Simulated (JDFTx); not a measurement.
# Geometry relaxation of GaP

The run: geometry relaxation of GaP (Imm2, 2 atoms in the cell). Method and program: Kohn-Sham DFT of a periodic cell, PBEsol, PseudoDojo-SR-PBEsol-0.4.1-standard, no spin polarisation (JDFTx 1.7.0 (patched build)).

The structure derives from an entry of the Crystallography Open Database. It belongs to a series of runs on one base structure; here: relaxed cell strained by -0.01 in Voigt component 4.

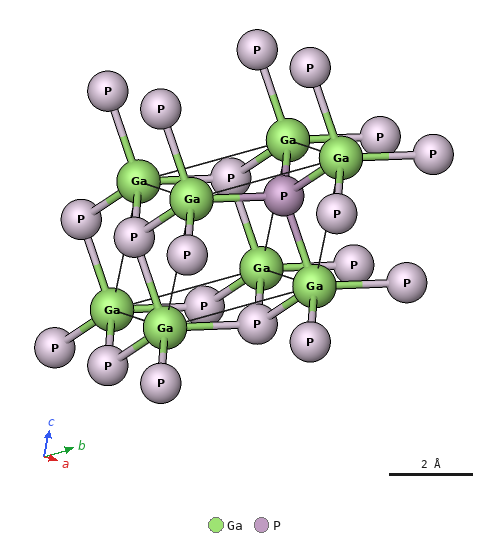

*The input geometry (ball-and-stick view of the cell of the calculation, seen slightly off an axis; neighbours outside the cell are drawn fainter).*

Near neighbours in the crystal (not all of them lie inside the picture): Ga has 4 P at 2.35 to 2.36 Å; P has 4 Ga at 2.35 to 2.36 Å.

### Input
```
lattice \
    0.0000000000     5.1398799948     5.1398799948 \
    5.1141805948    -0.0256994000     5.1398799948 \
    5.1141805948     5.1398799948    -0.0256994000
coords-type Lattice
ion Ga     0.0000000000     0.0000000000     0.0000000000 1
ion P      0.7499999900     0.7499999900     0.7499999900 1

ion-species pseudo/Ga.upf
ion-species pseudo/P.upf
elec-cutoff 40 320
elec-ex-corr gga-PBEsol
kpoint-folding 6 6 6
elec-smearing Fermi 0.0018374661
elec-n-bands 15
electronic-SCF nIterations 100 energyDiffThreshold 1e-10
electronic-minimize nIterations 30 energyDiffThreshold 1e-7
forces-output-coords Cartesian
ionic-minimize nIterations 20 energyDiffThreshold 1e-8 knormThreshold 2e-5

dump-name run.$VAR
dump End Ecomponents EigStats BandEigs Kpoints Forces Stress ElecDensity Dtot KEdensity
```

Machine: 1 thread of Intel Xeon @ 2.50GHz (Skylake/Cascade Lake), 16 GiB of memory available, shared host.

Command:
```bash
jdftx -c 1 -i GaP.in -o GaP.out
```

### What the program printed
```
*************** JDFTx 1.7.0 (patched build) ***************

Input parsed successfully to the following command list (including defaults):
[... the input with its defaults ...]

---------- Setting up symmetries ----------

Found 8 point-group symmetries of the bravais lattice
Found 4 space-group symmetries with basis
Applied RMS atom displacement 7.23254e-08 bohrs to make symmetries exact.

---------- Initializing the Grid ----------
R =
[            0      5.13988      5.13988  ]
[      5.11418   -0.0256994      5.13988  ]
[      5.11418      5.13988   -0.0256994  ]
unit cell volume = 271.568
G =
[  -0.611219   0.614291   0.614291  ]
[   0.611219  -0.608178   0.608178  ]
[   0.611219   0.608178  -0.608178  ]
Minimum fftbox size, Smin = [  60  60  60  ]
Chosen fftbox size, S = [  60  60  60  ]

---------- Initializing tighter grid for wavefunction operations ----------
R =
[            0      5.13988      5.13988  ]
[      5.11418   -0.0256994      5.13988  ]
[      5.11418      5.13988   -0.0256994  ]
unit cell volume = 271.568
G =
[  -0.611219   0.614291   0.614291  ]
[   0.611219  -0.608178   0.608178  ]
[   0.611219   0.608178  -0.608178  ]
Minimum fftbox size, Smin = [  44  44  44  ]
Chosen fftbox size, S = [  48  48  48  ]

---------- Exchange Correlation functional ----------
Initalized PBEsol GGA exchange.
Initalized PBEsol GGA correlation.

---------- Setting up pseudopotentials ----------
Width of ionic core gaussian charges (only for fluid interactions / plotting) set to 0

Reading pseudopotential file 'pseudo/Ga.upf':
  'Ga' pseudopotential, 'PBESOL' functional
  Generated using ONCVPSP code by D. R. Hamann
  13 valence electrons, 3 orbitals, 6 projectors, 1001 radial grid points, with lMax = 2
    3D    l: 2   occupation: 10.0   eigenvalue: -0.704192
    4S    l: 0   occupation:  2.0   eigenvalue: -0.329374
    4P    l: 1   occupation:  1.0   eigenvalue: -0.094479
  Core radius for overlap checks: 1.84 bohrs.

Reading pseudopotential file 'pseudo/P.upf':
  'P' pseudopotential, 'PBESOL' functional
  Generated using ONCVPSP code by D. R. Hamann
  5 valence electrons, 2 orbitals, 6 projectors, 1001 radial grid points, with lMax = 2
    3S    l: 0   occupation:  2.0   eigenvalue: -0.511448
    3P    l: 1   occupation:  3.0   eigenvalue: -0.201377
  Core radius for overlap checks: 1.66 bohrs.

Initialized 2 species with 2 total atoms.

Folded 1 k-points by 6x6x6 to 216 k-points.

---------- Setting up k-points, bands, fillings ----------
Adding inversion symmetry to k-mesh for non-inversion-symmetric unit cell.
Reduced to 46 k-points under symmetry.
Computing the number of bands and number of electrons
Calculating initial fillings.
nElectrons:  18.000000   nBands: 15   nStates: 46

----- Setting up reduced wavefunction bases (one per k-point) -----
average nbasis = 3280.542 , ideal nbasis = 3281.422

---------- Setting up ewald sum ----------
Optimum gaussian width for ewald sums = 2.333780 bohr.
Real space sum over 1331 unit cells with max indices [  5  5  5  ]
Reciprocal space sum over 2197 terms with max indices [  6  6  6  ]

---------- Allocating electronic variables ----------
Initializing wave functions:  linear combination of atomic orbitals
Note: number of bands (15) exceeds available atomic orbitals (13)
Ga pseudo-atom occupations:   s ( 2 )  p ( 1 )  d ( 10 )
P pseudo-atom occupations:   s ( 2 )  p ( 3 )
	FillingsUpdate:  mu: +0.329691873  nElectrons: 18.000000
LCAOMinimize: Iter:   0  F: -73.7398717547297338  |grad|_K:  1.737e-03  alpha:  1.000e+00
	FillingsUpdate:  mu: +0.318449714  nElectrons: 18.000000
LCAOMinimize: Iter:   1  F: -73.7477886338350572  |grad|_K:  3.812e-05  alpha:  4.928e-01  linmin: -2.277e-01  cgtest:  6.249e-01
LCAOMinimize: Encountered beta<0, resetting CG.
	FillingsUpdate:  mu: +0.318352917  nElectrons: 18.000000
LCAOMinimize: Iter:   2  F: -73.7477938150553314  |grad|_K:  1.153e-05  alpha:  6.884e-01  linmin: -9.487e-04  cgtest:  1.329e-02
	FillingsUpdate:  mu: +0.318445736  nElectrons: 18.000000
LCAOMinimize: Iter:   3  F: -73.7477942642264566  |grad|_K:  6.068e-07  alpha:  6.509e-01  linmin: -1.142e-03  cgtest: -7.890e-02
	FillingsUpdate:  mu: +0.318443351  nElectrons: 18.000000
LCAOMinimize: Iter:   4  F: -73.7477942659873094  |grad|_K:  9.057e-08  alpha:  9.234e-01  linmin: -1.106e-04  cgtest: -5.473e-03
LCAOMinimize: Converged (|Delta F|<1.000000e-06 for 2 iters).

-------- Electronic minimization -----------
Will mix electronic density at each iteration.
	FillingsUpdate:  mu: +0.318443351  nElectrons: 18.000000
	FillingsUpdate:  mu: +0.302058661  nElectrons: 18.000000
SCF: Cycle:  0   F: -73.793464806731990   dF: -4.567e-02   |Residual|: 5.263e-02   |deigs|: 1.558e-01
	FillingsUpdate:  mu: +0.302951043  nElectrons: 18.000000
SCF: Cycle:  1   F: -73.794651722569384   dF: -1.187e-03   |Residual|: 2.961e-02   |deigs|: 8.499e-03
	FillingsUpdate:  mu: +0.306059582  nElectrons: 18.000000
SCF: Cycle:  2   F: -73.794877651868688   dF: -2.259e-04   |Residual|: 3.975e-03   |deigs|: 5.083e-03
	FillingsUpdate:  mu: +0.306225918  nElectrons: 18.000000
SCF: Cycle:  3   F: -73.794884079874308   dF: -6.428e-06   |Residual|: 1.843e-03   |deigs|: 7.133e-04
	FillingsUpdate:  mu: +0.306711599  nElectrons: 18.000000
SCF: Cycle:  4   F: -73.794886220461535   dF: -2.141e-06   |Residual|: 5.948e-04   |deigs|: 7.640e-04
	FillingsUpdate:  mu: +0.306683135  nElectrons: 18.000000
SCF: Cycle:  5   F: -73.794886583191911   dF: -3.627e-07   |Residual|: 2.575e-04   |deigs|: 3.384e-04
	FillingsUpdate:  mu: +0.306710025  nElectrons: 18.000000
SCF: Cycle:  6   F: -73.794886717261662   dF: -1.341e-07   |Residual|: 3.298e-05   |deigs|: 6.682e-04
	FillingsUpdate:  mu: +0.306706521  nElectrons: 18.000000
SCF: Cycle:  7   F: -73.794886751254595   dF: -3.399e-08   |Residual|: 2.279e-05   |deigs|: 6.459e-04
	FillingsUpdate:  mu: +0.306708093  nElectrons: 18.000000
SCF: Cycle:  8   F: -73.794886767587101   dF: -1.633e-08   |Residual|: 6.391e-06   |deigs|: 5.255e-04
	FillingsUpdate:  mu: +0.306707738  nElectrons: 18.000000
SCF: Cycle:  9   F: -73.794886772222213   dF: -4.635e-09   |Residual|: 5.055e-06   |deigs|: 5.679e-04
	FillingsUpdate:  mu: +0.306707853  nElectrons: 18.000000
SCF: Cycle: 10   F: -73.794886774575275   dF: -2.353e-09   |Residual|: 1.506e-06   |deigs|: 5.627e-04
	FillingsUpdate:  mu: +0.306707838  nElectrons: 18.000000
SCF: Cycle: 11   F: -73.794886775221826   dF: -6.466e-10   |Residual|: 1.046e-06   |deigs|: 4.841e-04
	FillingsUpdate:  mu: +0.306707863  nElectrons: 18.000000
SCF: Cycle: 12   F: -73.794886775629180   dF: -4.074e-10   |Residual|: 7.163e-07   |deigs|: 7.864e-04
	FillingsUpdate:  mu: +0.306707908  nElectrons: 18.000000
SCF: Cycle: 13   F: -73.794886775716520   dF: -8.734e-11   |Residual|: 3.332e-07   |deigs|: 2.576e-04
	FillingsUpdate:  mu: +0.306707906  nElectrons: 18.000000
SCF: Cycle: 14   F: -73.794886775775637   dF: -5.912e-11   |Residual|: 3.361e-07   |deigs|: 3.108e-04
SCF: Converged (|Delta E|<1.000000e-10 for 2 iters).

Setting wave functions to eigenvectors of Hamiltonian

# Stress tensor in Cartesian coordinates [Eh/a0^3]:
[  -9.6319e-08            0            0  ]
[            0 -2.42471e-07 -3.05839e-05  ]
[            0 -3.05839e-05 -2.42471e-07  ]

# Ionic positions in lattice coordinates:
ion Ga  -0.000000010000000   0.000000000000000   0.000000000000000 1
ion P   0.750000000000000   0.749999990000000   0.749999990000000 1

# Forces in Cartesian coordinates:
force Ga   0.001485299145944  -0.000000000000000   0.000000000000000 1
force P  -0.001485579304921  -0.000000000000000   0.000000000000000 1

# Energy components:
   Eewald =      -48.3331825185890622
       EH =       26.0427679342941012
     Eloc =      -66.4084533449286170
      Enl =      -37.0137027442258457
      Exc =      -22.7652547477978935
 Exc_core =        9.5067581725213284
       KE =       65.1761804735865269
-------------------------------------
     Etot =      -73.7948867751394459
       TS =        0.0000000006361873
-------------------------------------
        F =      -73.7948867757756375

IonicMinimize: Iter:   0  F: -73.794886775775637  |grad|_K:  8.576e-04

#--- Lowdin population analysis ---
# oxidation-state Ga +0.090
# oxidation-state P -0.046

-------- Electronic minimization -----------
Will mix electronic density at each iteration.
	FillingsUpdate:  mu: +0.306707906  nElectrons: 18.000000
	FillingsUpdate:  mu: +0.306715580  nElectrons: 18.000000
SCF: Cycle:  0   F: -73.794890621272728   dF: -7.828e-07   |Residual|: 2.227e-04   |deigs|: 1.617e-04
	FillingsUpdate:  mu: +0.306714883  nElectrons: 18.000000
SCF: Cycle:  1   F: -73.794890710605756   dF: -8.933e-08   |Residual|: 1.001e-04   |deigs|: 8.582e-05
	FillingsUpdate:  mu: +0.306714319  nElectrons: 18.000000
SCF: Cycle:  2   F: -73.794890728679192   dF: -1.807e-08   |Residual|: 3.016e-05   |deigs|: 7.191e-05
	FillingsUpdate:  mu: +0.306714086  nElectrons: 18.000000
SCF: Cycle:  3   F: -73.794890731355309   dF: -2.676e-09   |Residual|: 8.068e-06   |deigs|: 5.400e-05
	FillingsUpdate:  mu: +0.306714049  nElectrons: 18.000000
SCF: Cycle:  4   F: -73.794890732274226   dF: -9.189e-10   |Residual|: 4.345e-06   |deigs|: 4.388e-05
	FillingsUpdate:  mu: +0.306714026  nElectrons: 18.000000
SCF: Cycle:  5   F: -73.794890732521452   dF: -2.472e-10   |Residual|: 1.009e-06   |deigs|: 4.716e-05
	FillingsUpdate:  mu: +0.306714029  nElectrons: 18.000000
SCF: Cycle:  6   F: -73.794890732624580   dF: -1.031e-10   |Residual|: 6.723e-07   |deigs|: 1.560e-04
	FillingsUpdate:  mu: +0.306714030  nElectrons: 18.000000
SCF: Cycle:  7   F: -73.794890732651837   dF: -2.726e-11   |Residual|: 1.551e-07   |deigs|: 1.128e-04
	FillingsUpdate:  mu: +0.306714031  nElectrons: 18.000000
SCF: Cycle:  8   F: -73.794890732666815   dF: -1.498e-11   |Residual|: 2.411e-07   |deigs|: 1.508e-04
SCF: Converged (|Delta E|<1.000000e-10 for 2 iters).

Setting wave functions to eigenvectors of Hamiltonian

# Stress tensor in Cartesian coordinates [Eh/a0^3]:
[ -1.89847e-08            0            0  ]
[            0 -1.61375e-07 -2.89582e-05  ]
[            0 -2.89582e-05 -1.61375e-07  ]

# Ionic positions in lattice coordinates:
ion Ga  -0.000144511352846   0.000144501352846   0.000144501352846 1
ion P   0.750144501352846   0.749855488647154   0.749855488647154 1

# Forces in Cartesian coordinates:
force Ga   0.001177302590192  -0.000000000000000   0.000000000000000 1
force P  -0.001177720901800   0.000000000000000  -0.000000000000000 1

# Energy components:
   Eewald =      -48.3333618920371535
       EH =       26.0426264640355924
     Eloc =      -66.4081180837111162
      Enl =      -37.0137278968402157
      Exc =      -22.7652478200141459
 Exc_core =        9.5067581722733774
       KE =       65.1761803242748812
-------------------------------------
     Etot =      -73.7948907320187715
       TS =        0.0000000006480394
-------------------------------------
        F =      -73.7948907326668149

IonicMinimize: Iter:   1  F: -73.794890732666815  |grad|_K:  6.798e-04  alpha:  1.000e+00  linmin: -1.000e+00

#--- Lowdin population analysis ---
# oxidation-state Ga +0.090
# oxidation-state P -0.046

-------- Electronic minimization -----------
Will mix electronic density at each iteration.
	FillingsUpdate:  mu: +0.306714031  nElectrons: 18.000000
	FillingsUpdate:  mu: +0.306789793  nElectrons: 18.000000
SCF: Cycle:  0   F: -73.794896287903896   dF: -1.192e-05   |Residual|: 8.594e-04   |deigs|: 2.054e-04
	FillingsUpdate:  mu: +0.306781844  nElectrons: 18.000000
SCF: Cycle:  1   F: -73.794897211419595   dF: -9.235e-07   |Residual|: 3.932e-04   |deigs|: 7.684e-05
	FillingsUpdate:  mu: +0.306774894  nElectrons: 18.000000
SCF: Cycle:  2   F: -73.794897411658852   dF: -2.002e-07   |Residual|: 1.028e-04   |deigs|: 4.619e-05
	FillingsUpdate:  mu: +0.306773562  nElectrons: 18.000000
SCF: Cycle:  3   F: -73.794897430546413   dF: -1.889e-08   |Residual|: 2.661e-05   |deigs|: 3.403e-05
	FillingsUpdate:  mu: +0.306773176  nElectrons: 18.000000
SCF: Cycle:  4   F: -73.794897437378268   dF: -6.832e-09   |Residual|: 1.454e-05   |deigs|: 6.511e-05
	FillingsUpdate:  mu: +0.306773206  nElectrons: 18.000000
SCF: Cycle:  5   F: -73.794897439133152   dF: -1.755e-09   |Residual|: 5.311e-06   |deigs|: 5.576e-05
	FillingsUpdate:  mu: +0.306773164  nElectrons: 18.000000
SCF: Cycle:  6   F: -73.794897439874021   dF: -7.409e-10   |Residual|: 2.257e-06   |deigs|: 6.924e-05
	FillingsUpdate:  mu: +0.306773193  nElectrons: 18.000000
SCF: Cycle:  7   F: -73.794897440068539   dF: -1.945e-10   |Residual|: 8.609e-07   |deigs|: 5.500e-05
	FillingsUpdate:  mu: +0.306773184  nElectrons: 18.000000
SCF: Cycle:  8   F: -73.794897440171624   dF: -1.031e-10   |Residual|: 7.568e-07   |deigs|: 4.214e-05
	FillingsUpdate:  mu: +0.306773187  nElectrons: 18.000000
SCF: Cycle:  9   F: -73.794897440197275   dF: -2.565e-11   |Residual|: 6.031e-07   |deigs|: 2.783e-05
	FillingsUpdate:  mu: +0.306773190  nElectrons: 18.000000
SCF: Cycle: 10   F: -73.794897440213418   dF: -1.614e-11   |Residual|: 4.542e-07   |deigs|: 9.127e-05
SCF: Converged (|Delta E|<1.000000e-10 for 2 iters).

Setting wave functions to eigenvectors of Hamiltonian

# Stress tensor in Cartesian coordinates [Eh/a0^3]:
[  2.83335e-07            0            0  ]
[            0  6.82114e-08 -2.27591e-05  ]
[            0 -2.27591e-05  6.82114e-08  ]

# Ionic positions in lattice coordinates:
ion Ga  -0.000697083148648   0.000697073148647   0.000697073148647 1
ion P   0.750697073148647   0.749302916851353   0.749302916851353 1

# Forces in Cartesian coordinates:
force Ga  -0.000000528854320   0.000000000000000  -0.000000000000000 1
force P  -0.000002091428895   0.000000000000000  -0.000000000000000 1

# Energy components:
   Eewald =      -48.3339661719169911
       EH =       26.0421173592038109
     Eloc =      -66.4069551723100062
      Enl =      -37.0138095538793621
      Exc =      -22.7652236526061493
 Exc_core =        9.5067581704642450
       KE =       65.1761815815454213
-------------------------------------
     Etot =      -73.7948974394990387
       TS =        0.0000000007143865
-------------------------------------
        F =      -73.7948974402134183

IonicMinimize: Iter:   2  F: -73.794897440213418  |grad|_K:  4.511e-07  alpha:  1.000e+00  linmin: -5.122e-01
IonicMinimize: Converged (|grad|_K<2.000000e-05).

#--- Lowdin population analysis ---
# oxidation-state Ga +0.090
# oxidation-state P -0.046

Dumping 'run.eigStats' ...
	eMin: -0.261183 at state 41 ( [ +0.500000 +0.000000 +0.500000 ] spin 0 )
	HOMO: +0.280956 at state 0 ( [ +0.000000 +0.000000 +0.000000 ] spin 0 )
	mu  : +0.306773
	LUMO: +0.333660 at state 12 ( [ +0.000000 +0.500000 +0.500000 ] spin 0 )
	eMax: +0.738311 at state 45 ( [ +0.500000 +0.166667 -0.166667 ] spin 0 )
	HOMO-LUMO gap: +0.052704
	Optical gap  : +0.063898 at state 0 ( [ +0.000000 +0.000000 +0.000000 ] spin 0 )
Done!
```

### Trajectory as extended XYZ (Å, eV, eV/Å), 3 frames, from step=0 to step=2
```
2
Lattice="0.0000 2.7063 2.7063 2.7199 -0.0136 2.7199 2.7199 2.7199 -0.0136" Properties=species:S:1:pos:R:3:forces:R:3 step=0 energy=-2008.06117
Ga    0.0000    0.0000    0.0000    0.0764   0.0000   0.0000
P     4.0799    4.0595    4.0595   -0.0764   0.0000   0.0000
2
Lattice="0.0000 2.7063 2.7063 2.7199 -0.0136 2.7199 2.7199 2.7199 -0.0136" Properties=species:S:1:pos:R:3:forces:R:3 step=1 energy=-2008.06127
Ga    0.0008    0.0000    0.0000    0.0605   0.0000   0.0000
P     4.0791    4.0595    4.0595   -0.0606   0.0000   0.0000
2
Lattice="0.0000 2.7063 2.7063 2.7199 -0.0136 2.7199 2.7199 2.7199 -0.0136" Properties=species:S:1:pos:R:3:forces:R:3 step=2 energy=-2008.06146
Ga    0.0038    0.0000    0.0000    0.0000   0.0000   0.0000
P     4.0761    4.0595    4.0595   -0.0001   0.0000   0.0000
```

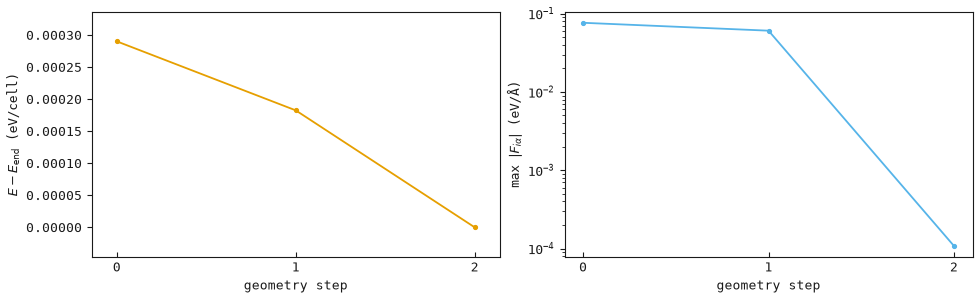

*Progress of the relaxation, step by step (steps are counted from 0).*

The atoms keep their places (all moves are under 0.005 Å). The cell stays as it was. Among the contacts that change: Ga1–P2 2.348 → 2.352 Å. The space group stays Imm2 (No. 44). The energy falls by 0.3 meV per cell of the calculation in 2 geometry steps. Largest force component: 0.076 eV/Å at the start, 0.00011 eV/Å at the end. (Atoms are counted from 1 in the order of the input.)

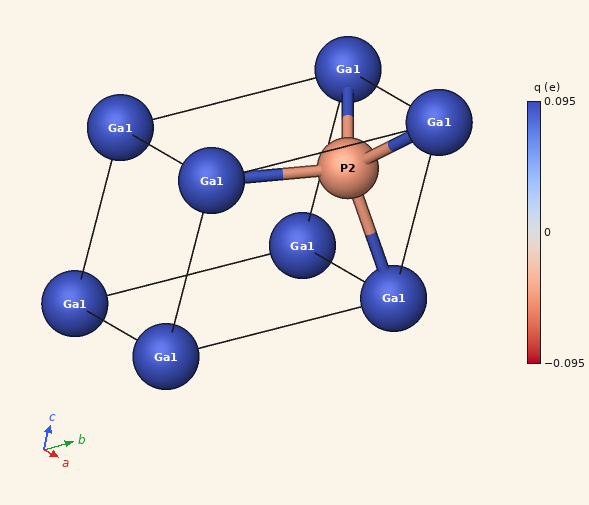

*Löwdin charges, as the colour of each atom (ball-and-stick view of the cell of the calculation, seen slightly off an axis; atoms are numbered from 1 in the order of the input).*

By element: Ga +0.09 and P −0.05 e.

### Key numbers

| quantity | value |
| --- | --- |
| outcome | converged |
| space group (tolerance 0.01 Å) | Imm2 (44) |
| electrons treated | 18 |
| free energy | −2008.0615 eV |
| gap on the k-point mesh | 1.43 eV |
| pressure | 0.00 GPa |
| final volume | 40.24 Å³ |
| largest force (length of the vector) at the end | under 0.001 eV/Å |
| final cell | a = 3.827 Å, b = 3.847 Å, c = 3.847 Å, α = 60.33°, β = 60.17°, γ = 60.17° |
| wall time | 7.6 min |
| peak memory | 0.19 GiB |
